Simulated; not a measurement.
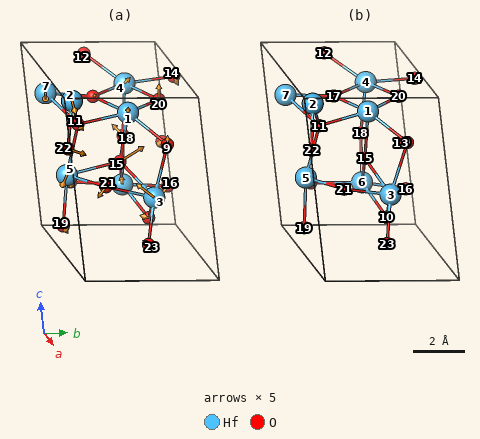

The structure of a defect cell of composition Hf$_{7}$O$_{16}$ (cell charge −4) before (left) and after (right) a relaxation, at one scale. The orange arrows give the displacements, 5 times their true length.

A ball-and-stick model of the cell of the calculation (origin shifted), seen slightly off an axis.

Computed with DFT PBE, scalar-relativistic, plane waves, PAW. Set-up: plane-wave cutoff 420 eV; k-point mesh 2 × 2 × 2; occupations gaussian; smearing width 0.02 eV; mesh shifted by (0.5, 0.5, 0.5); collinear spin; atoms relaxed in a fixed cell; force threshold 0.03 eV/Å; at most 40 steps.

> What changed between the two?

An O atom moves most: 0.27 Å along [1 3 2]. Largest moves by element: O 0.27 Å, Hf 0.20 Å. The cell stays as it was. Some distances before and after: Hf–O 2.258 → 2.627 Å, Hf–Hf 3.491 → 3.710 Å, Hf–Hf 3.504 → 3.301 Å, Hf–Hf 3.637 → 3.465 Å. Among the angles between lasting bonds that change: Hf–O–Hf 136.9° → 128.8°, O–Hf–O 92.0° → 99.5°, O–Hf–O 120.5° → 113.1°. After 4 accepted moves (5 points after the start) the energy has fallen by 1.449 eV per cell of the calculation. The largest force component goes from 3.4 to 0.021 eV/Å. 1 step only repeated the SCF at the same geometry. The program noted that the starting moments weren't kept.

Limits of the set-up: the periodic images lie only 6.8 Å apart, so the values are limited by the cell's size; the cell is charged, on a uniform background, and energies carry no finite-size correction.

Run time: the PBE relaxation behind this (23 atoms in its input) needed 1.7 min on 8 threads of Arm Neoverse N1, with a peak memory of 2 GiB. The command was `dft run input.yaml --threads 8 --pin off --max-ram 16384MiB --backend cpu --events-out ev --progress --plain --runs-dir out`. The host was shared with other jobs. The program was a development build.
